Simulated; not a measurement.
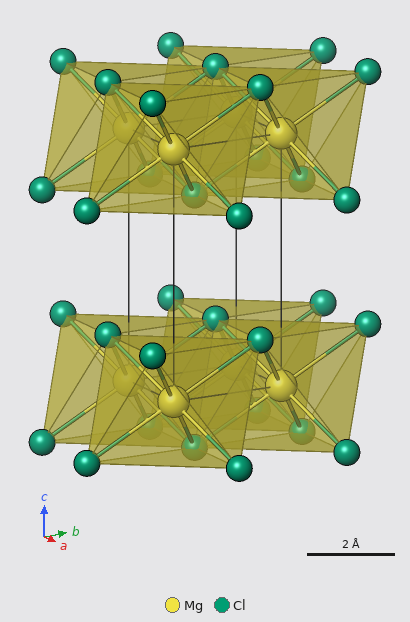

Fig. 1: The input geometry (polyhedral view of the cell of the calculation, seen slightly off an axis; polyhedra are completed across the faces of the cell).

## Run report: MgCl2, single-point calculation

System: MgCl2 (3 atoms in the cell).
Method: DFT PBE, scalar-relativistic, plane waves, PAW, no spin polarisation.

The structure derives from an entry of the Crystallography Open Database.

Input file
```yaml
crystal:
  lattice:
    - [3.6410006516, 0.0, 0.0]
    - [-1.8205003258, 3.1531990595, 0.0]
    - [0.0, 0.0, 5.927]
  atoms:
    - { symbol: Mg, position: [0.0, 0.0, 0.0] }
    - { symbol: Cl, position: [0.3333333333, 0.6666666667, 0.23] }
    - { symbol: Cl, position: [0.6666666667, 0.3333333333, 0.77] }
basis:
  ecutwfc: 420
kpoints:
  mp_grid: { grid: [6, 6, 4] }
hamiltonian:
  xc: pbe
scf:
  occupations: { method: gaussian, width: 0.1 }
output:
  forces: true
  stress: true
  eigenvalues: true
```

Run on 1 thread of an x86-64 CPU, shared host.

Command:
```bash
dft run input.yaml --threads 1 --pin off --max-ram 1331MiB --backend cpu --events-out ev --progress --plain --runs-dir out
```

Log
```
Engine: dft, x86_64-unknown-linux-gnu
Pseudopotentials: kind: paw
Pseudopotential: Mg, paw, valence charge 10, recommended cutoff 420 eV (normal), Mg.paw
Pseudopotential: Cl, paw, valence charge 7, recommended cutoff 420 eV (normal), Cl.paw
Functional definition: PBE
  parameter kappa = 0.804
  parameter beta = 0.06672455060314922
  exchange = pbe_x(kappa = kappa, mu = beta*pi^2/3)
  correlation = pbe_c(beta = beta)
Crystal: 3 atoms, lattice volume = 68.047 Å³
Basis set: ecut = 420 eV, 1315 PW (Γ), exchange–correlation on 50×50×80 points (8 copies of the dense FFT grid, shifted against one another)
Bands: 16, of which v1, the nominal top of the filled ones, is band 12 counted from 1 (11 counted from 0)
Symmetry: 12 space group operations
Space group: P-3m1 (ITA 164), of the structure as read, at distance tolerance 4.1e-5 Å
k-points: 24 of 144
Non-local potential: Mg, projectors of the file, l = 0: 3, l = 1: 2, l = 2: 1
Non-local potential: Cl, projectors of the file, l = 0: 2, l = 1: 2, l = 2: 2
PAW form: soft (Blöchl's): semilocal exchange-correlation on the pseudo side does not see the compensation charge
PAW one-centre angular grid: Mg, 110 points (default); XC on 64 Gauss nodes
PAW one-centre angular grid: Cl, 110 points (default); XC on 64 Gauss nodes
Initial density: superposition of atomic densities (neutral atoms: chi_scale 0, normalization atom), corrected by the library's trained network
Initial wavefunctions: pseudopotential atomic-orbital guess
Functional: x = pbe(κ = 0.804, μ = 0.2195149727645171), c = pbe(β = 0.06672455060314922)
SCF iter   1: F=—  HF=-4088.381953 eV  |F-HF|=—  |Δ(HF+E_count)|=         —  Δρ=5.64e-4  dr2=3.95e-4  ethr=1.77e-3  ⟨swp⟩=7.0  Hψ=2103  notcnv=0
preconditioner: auto → Resta (q_TF=auto, 2.293 Å⁻¹)  ε∞=2.9  [insulator: Δε(μ)=5.538 eV  Ē_g=13.037 eV  σ=0.100 eV  W_gap=1.00  n_scr=22 (ndim 8)  ℏωp=18.0 eV  f_vac=0.087  D(μ)=0.00/eV (n_scr^D=0)  ε∞_Penn≈2.9]
SCF iter   2: F=—  HF=-4088.381734 eV  |F-HF|=—  |Δ(HF+E_count)|=   2.19e-4  Δρ=2.83e-4  dr2=4.78e-5  ethr=1.65e-6  ⟨swp⟩=2.9  Hψ=871  notcnv=0
SCF iter   3: F=—  HF=-4088.381766 eV  |F-HF|=—  |Δ(HF+E_count)|=   3.22e-5  Δρ=1.04e-4  dr2=5.91e-6  ethr=1.99e-7  ⟨swp⟩=2.0  Hψ=528  notcnv=0
SCF iter   4: F=—  HF=-4088.381774 eV  |F-HF|=—  |Δ(HF+E_count)|=   8.22e-6  Δρ=2.41e-5  dr2=3.94e-7  ethr=2.46e-8  ⟨swp⟩=2.0  Hψ=532  notcnv=0
iter 5 did not close the SCF: its close was put off for the readings that it lacked (scf_convergence_deferred on its scf_iter line)
SCF iter   5: F=-4088.381774 eV  HF=-4088.381774 eV  |F-HF|=2.90e-8  |Δ(HF+E_count)|=   5.37e-7  Δρ=4.44e-6  dr2=1.34e-8  ethr=1.64e-9  ⟨swp⟩=2.1  Hψ=569  notcnv=0
SCF iter   6: F=-4088.381774 eV  HF=-4088.381774 eV  |F-HF|=7.87e-10  |Δ(HF+E_count)|=   3.28e-8  Δρ=8.48e-7  dr2=4.59e-10  ethr=5.60e-11  ⟨swp⟩=2.0  Hψ=1318  notcnv=0
SCF 1 converged in 6 iterations: F = -4088.381774 eV  dr2 = 4.59e-10
  greatest PAW one-centre occupation: 1.000 electrons in one spin orbital (limit 2), on the Mg atom at site 0 (counted from 0), in its partial waves of l = 0
SCF converged after 6 iterations
Free energy (F): -4088.381774 eV
Harris-Foulkes:  -4088.381774 eV  (|F-HF|=7.87e-10)
Internal energy: -4088.381774 eV  (E = F + TS)
E sigma→0 (E₀):  -4088.381774 eV
Fermi energy:    4.759573 eV
--- Per-component energies (eV) ---
  E_band       = -411.887631
  E_kinetic    = 400.461704
  E_local      = -2442.002605  (includes V_loc(G=0)·N_el)
  E_nonlocal   = 152.101910
  E_hartree    = 891.578058
  E_xc         = -244.525438
  E_vxc        = -283.143178  (∫ρ·V_xc dr)
  E_paw        = -1611.387271  (= ΣΔE_a)
  E_vpaw       = -22.461571  (= ΣTr[D̂ρ^β])
  E_aug_tail   = 0.000179  (compensation charges beyond the density's cutoff)
  E_ewald      = -1234.608312
  E_smearing   = -0.000000  (= −TS)
  E_closure    = 0.000000  (closes the sum)
  Σ components = -4088.381774   (vs F -4088.381774, Δ=0.00e0)
--- Forces (eV/Å), atoms counted from 1 ---
  atom   1  Mg     0.00000000    -0.00000000     0.00000000
  atom   2  Cl     0.00000000     0.00000000     0.07035713
  atom   3  Cl     0.00000000    -0.00000000    -0.07035713
  max |Σ_I F_I| component: 1.85e-17 eV/Å
--- Stress (GPa, compression-positive) ---
        1.393565      -0.000000       0.000000
        0.000000       1.393565       0.000000
        0.000000       0.000000       1.694881
  P = ⅓ Tr σ = 1.4940 GPa (14.940 kbar)
--- Band table (eV; the first three rows and the last of 24) ---
  k-point 0: bands = ["-71.5599", "-38.3181", "-38.3106", "-38.3106", "-11.8273", "-11.0031", "-1.1330", "1.2778", "1.2778", "1.7194", "1.7194", "1.9892", "7.5300", "9.0422", "12.1582", "12.1582"]
  k-point 1: bands = ["-71.5599", "-38.3181", "-38.3106", "-38.3106", "-11.7766", "-11.0706", "-0.8566", "1.3037", "1.3037", "1.5188", "1.6918", "1.6918", "8.0148", "9.0781", "12.0762", "12.0762"]
  k-point 2: bands = ["-71.5599", "-38.3181", "-38.3106", "-38.3106", "-11.7145", "-11.1495", "-0.4467", "0.9406", "1.3339", "1.3339", "1.6599", "1.6599", "8.5955", "9.0447", "12.0133", "12.0133"]
  k-point 23: bands = ["-71.5596", "-38.3170", "-38.3149", "-38.3149", "-10.9282", "-10.9282", "-0.8733", "-0.6482", "-0.6482", "0.1062", "1.4814", "1.4814", "10.0178", "10.9056", "10.9056", "12.2481"]
```

Results in brief

```json
{"quantity": "outcome", "value": "converged"}
{"quantity": "space group (tolerance 0.01 Å)", "value": "P-3m1 (164)"}
{"quantity": "electrons treated", "value": "24"}
{"quantity": "free energy", "value": "−4088.3818 eV"}
{"quantity": "Fermi energy", "value": "4.760 eV"}
{"quantity": "gap on the k-point mesh", "value": "5.54 eV"}
{"quantity": "pressure", "value": "1.49 GPa"}
{"quantity": "largest force (length of the vector)", "value": "0.070 eV/Å"}
{"quantity": "wall time", "value": "1.1 s"}
{"quantity": "peak memory", "value": "0.33 GiB"}
```
